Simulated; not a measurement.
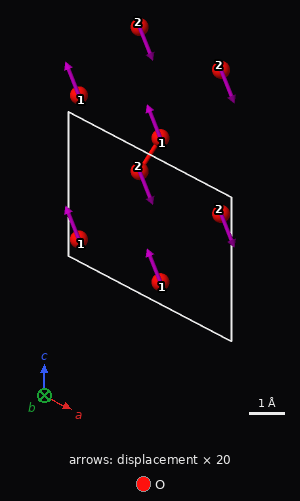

A relaxation of a crystal of O (set up in C2/m) (coarse preliminary run). The starting structure is drawn; purple arrows show the displacements, magnified 20 times.

A ball-and-stick model of the conventional cell (2 times the calculation's cell), repeated 1 × 1 × 2 with one cell outlined, seen along the b axis. Lengths and directions refer to the drawn axes.

Case: input drawn at random.

These are results of an electronic-structure code, DFT PBE, scalar-relativistic, plane waves, PAW, not measurements. Settings: plane-wave cutoff 420 eV; k-point mesh 6 × 6 × 4; occupations tetrahedron; no spin polarisation; atoms relaxed in a fixed cell; force threshold 0.07 eV/Å; at most 10 steps.

What did the optimiser do to the structure, and how much energy did it gain?

Answer. The largest moves, 0.054 Å, are those of O1 and O2. O2 goes along [1 0 −2]. The cell doesn't change. Among the contacts that change: O1–O2 1.150 → 1.217 Å. The space group stays C2/m (No. 12). Over 3 geometry steps the energy falls by 93.2 meV per atom. Largest force component: 5.7 eV/Å at the start, 0.014 eV/Å at the end. The run took roughly 8 core-seconds on a shared host.

Limits of the set-up: the k-point mesh may be coarse for a cell with partly filled bands.
